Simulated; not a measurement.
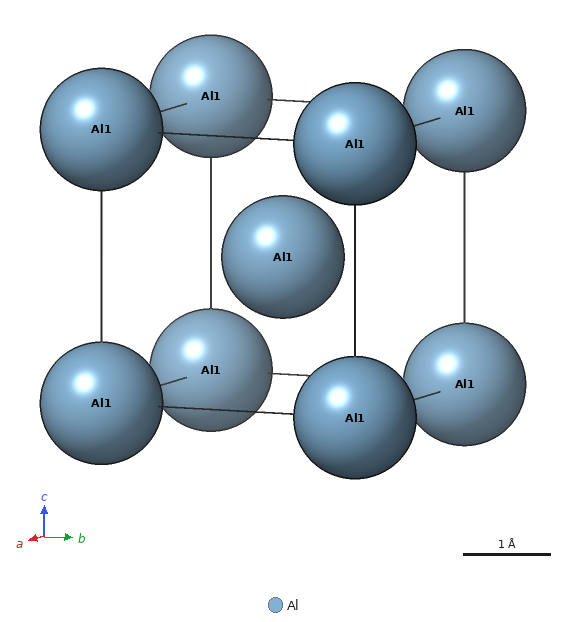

Figure 1. The structure (spheres-only view of the cell 2 times as large as that of the calculation, set on its symmetry axes, seen slightly off an axis; atoms are numbered from 1 in the order of the input).

## Two runs on Al

System: Al (Im-3m, 1 atom in the cell).
Method of run A: Kohn-Sham DFT of a periodic cell, LDA, all-electron LAPW, scalar-relativistic, no spin polarisation.

The structure derives from a Materials Project entry. Text and figures count atoms from 1; the logs count them from 0 in places.

Input, run A:
```yaml
crystal:
  lattice:
    - [-1.59121869, 1.59121869, 1.59121869]
    - [1.59121869, -1.59121869, 1.59121869]
    - [1.59121869, 1.59121869, -1.59121869]
  atoms:
    - { symbol: Al, position: [0.0, 0.0, 0.0] }
kpoints:
  mp_grid: { grid: [12, 12, 12] }
scf:
  occupations: { method: gaussian, width: 0.02 }
hamiltonian:
  xc: lda
  pseudopotentials: { kind: all_electron, lapw: { basis_error: 0.001 } }
output:
  forces: true
  stress: true
  eigenvalues: true
```

Command:
```bash
dft run input.yaml --threads 1 --pin off --max-ram 3072MiB --backend cpu --events-out ev --progress --plain --runs-dir out
```

Hardware: 1 thread of Intel Xeon @ 2.70GHz, 189 GiB of memory available, shared host.

Output, shortened to warnings, some set-up lines, iterations and results (run A):
```
Basis set: ecut = 148.09208419988505 eV, 55 PW (Γ), exchange–correlation at level 2
Symmetry: 48 space group operations
k-points: 72 of 1728
Initial density: superposition of atomic densities (chi_scale 0.1, normalization cell)
[...]
SCF iter   1: F=—  HF=-6582.892594 eV  |F-HF|=—  |Δ(HF+E_count)|=         —  Δρ=1.11e-2  dr2=1.29e-2  ethr=1.17e-4  ⟨swp⟩=3.3  Hψ=5552  notcnv=0
SCF iter   2: F=—  HF=-6582.867375 eV  |F-HF|=—  |Δ(HF+E_count)|=   2.52e-2  Δρ=4.90e-3  dr2=2.40e-3  ethr=1.17e-4  ⟨swp⟩=2.0  Hψ=2293  notcnv=0
SCF iter   3: F=—  HF=-6582.862200 eV  |F-HF|=—  |Δ(HF+E_count)|=   5.18e-3  Δρ=2.79e-4  dr2=5.31e-6  ethr=4.82e-8  ⟨swp⟩=2.6  Hψ=3756  notcnv=0
SCF iter   4: F=—  HF=-6582.862181 eV  |F-HF|=—  |Δ(HF+E_count)|=   1.87e-5  Δρ=8.40e-5  dr2=6.25e-7  ethr=4.82e-8  ⟨swp⟩=2.0  Hψ=1963  notcnv=0
SCF iter   5: F=-6582.862182 eV  HF=-6582.862182 eV  |F-HF|=2.00e-11  |Δ(HF+E_count)|=   2.66e-7  Δρ=1.81e-6  dr2=2.81e-10  ethr=5.68e-9  ⟨swp⟩=2.0  Hψ=1963  notcnv=0
SCF 1 converged in 5 iterations: F = -6582.862182 eV  dr2 = 2.81e-10
SCF converged after 5 iterations
Free energy (F): -6582.862182 eV
Harris-Foulkes:  -6582.862182 eV  (|F-HF|=2.00e-11)
Internal energy: -6582.862047 eV  (E = F + TS)
E sigma→0 (E₀):  -6582.862114 eV
Entropy (-TS):   -0.000135 eV (-0.135 meV/atom)
Fermi energy:    9.882548 eV
--- Per-component energies (eV) ---
  E_band       = -498.039914
  E_kinetic    = 6589.664046
  E_xc         = -481.783483
  E_electrostatic = -12690.742610  (all electrons and nuclei)
  E_smearing   = -0.000135  (= −TS)
  E_closure    = 0.000000  (closes the sum)
  E_atoms      = -6578.785301  (free atoms, spherical and without spin; not in F)
  Σ components = -6582.862182   (vs F -6582.862182, Δ=0.00e0)
  Basis errors (estimates in eV, not in F): energy 3.2e-4 per atom: plane waves 3.1e-4 (1.6e-4 summed), levels above the bands 0.0e0, relativity 6.2e-10, radial functions 1.0e-5, core shells 1.5e-16; eigenvalues (radial functions only) 1.0e-4; not estimated: angular momenta, meshes, grids; target …
--- Forces (eV/Å), atoms counted from 1 ---
  atom   1  Al     0.00000000    -0.00000000     0.00000000
  max |Σ_I F_I| component: 1.85e-32 eV/Å
--- Stress (GPa, compression-positive) ---
        0.501362       0.000000       0.000000
        0.000000       0.501362      -0.000000
        0.000000      -0.000000       0.501362
  P = ⅓ Tr σ = 0.5014 GPa (5.014 kbar)
```

For run B the input was changed thus:
```diff
-  xc: lda
+  xc: rpbe
```

How does run B compare with run A?

The total energies belong to different methods, so their difference says nothing on which is more stable or more accurate. The pressure goes from 0.50 to 5.43 GPa. The functional changes from LDA to RPBE. Along LDA, PBEsol, PBE and RPBE the binding weakens and the preferred volume grows, so the same cell is under more pressure with the later ones. The number of SCF iterations is the same.

Output, shortened to warnings, some set-up lines, iterations and results (run B):
```
Basis set: ecut = 147.005118298918 eV, 55 PW (Γ), exchange–correlation at level 2
Symmetry: 48 space group operations
k-points: 72 of 1728
Initial density: superposition of atomic densities (chi_scale 0.1, normalization cell)
[...]
SCF iter   1: F=—  HF=-6610.374336 eV  |F-HF|=—  |Δ(HF+E_count)|=         —  Δρ=1.20e-2  dr2=1.53e-2  ethr=1.38e-4  ⟨swp⟩=3.2  Hψ=5526  notcnv=0
SCF iter   2: F=—  HF=-6610.354589 eV  |F-HF|=—  |Δ(HF+E_count)|=   1.97e-2  Δρ=5.45e-3  dr2=3.09e-3  ethr=1.38e-4  ⟨swp⟩=2.0  Hψ=2275  notcnv=0
SCF iter   3: F=—  HF=-6610.350327 eV  |F-HF|=—  |Δ(HF+E_count)|=   4.26e-3  Δρ=2.43e-4  dr2=4.15e-6  ethr=3.76e-8  ⟨swp⟩=2.7  Hψ=3757  notcnv=0
SCF iter   4: F=—  HF=-6610.350317 eV  |F-HF|=—  |Δ(HF+E_count)|=   1.06e-5  Δρ=7.14e-5  dr2=4.34e-7  ethr=3.76e-8  ⟨swp⟩=2.0  Hψ=1954  notcnv=0
SCF iter   5: F=-6610.350318 eV  HF=-6610.350318 eV  |F-HF|=7.70e-10  |Δ(HF+E_count)|=   7.37e-7  Δρ=2.16e-6  dr2=3.16e-10  ethr=3.95e-9  ⟨swp⟩=2.0  Hψ=1953  notcnv=0
SCF 1 converged in 5 iterations: F = -6610.350318 eV  dr2 = 3.16e-10
SCF converged after 5 iterations
Free energy (F): -6610.350318 eV
Harris-Foulkes:  -6610.350318 eV  (|F-HF|=7.70e-10)
Internal energy: -6610.350167 eV  (E = F + TS)
E sigma→0 (E₀):  -6610.350242 eV
Entropy (-TS):   -0.000151 eV (-0.151 meV/atom)
Fermi energy:    10.223782 eV
--- Per-component energies (eV) ---
  E_band       = -497.722380
  E_kinetic    = 6625.512206
  E_xc         = -510.486908
  E_electrostatic = -12725.375466  (all electrons and nuclei)
  E_smearing   = -0.000151  (= −TS)
  E_closure    = 0.000000  (closes the sum)
  E_atoms      = -6606.981989  (free atoms, spherical and without spin; not in F)
  Σ components = -6610.350318   (vs F -6610.350318, Δ=0.00e0)
  Basis errors (estimates in eV, not in F): energy 3.5e-4 per atom: plane waves 3.0e-4 (1.6e-4 summed), levels above the bands 0.0e0, relativity 1.1e-8, radial functions 4.4e-5, core shells 1.5e-16; eigenvalues (radial functions only) 1.2e-4; not estimated: angular momenta, meshes, grids; target …
--- Forces (eV/Å), atoms counted from 1 ---
  atom   1  Al    -0.00000000    -0.00000000     0.00000000
  max |Σ_I F_I| component: 1.44e-32 eV/Å
--- Stress (GPa, compression-positive) ---
        5.433807       0.000000      -0.000000
        0.000000       5.433807      -0.000000
       -0.000000      -0.000000       5.433807
  P = ⅓ Tr σ = 5.4338 GPa (54.338 kbar)
```

The two runs side by side:

| quantity | run A | run B |
| --- | --- | --- |
| outcome | converged | converged |
| free energy per atom (eV) | −6582.8622 | −6610.3503 |
| gap on the mesh (eV) | 0.00 | 0.00 |
| pressure (GPa) | 0.50 | 5.43 |
| largest force (eV/Å) | 0.000 | 0.000 |
| SCF iterations | 5 | 5 |
| irreducible k-points | 72 | 72 |
| plane waves at Γ | 55 | 55 |
| wall time (shared host) | 2.5 s | 2.1 s |

For run B: The cell is under a pressure of 5.4 GPa at this level, so it is not at its volume of zero pressure.
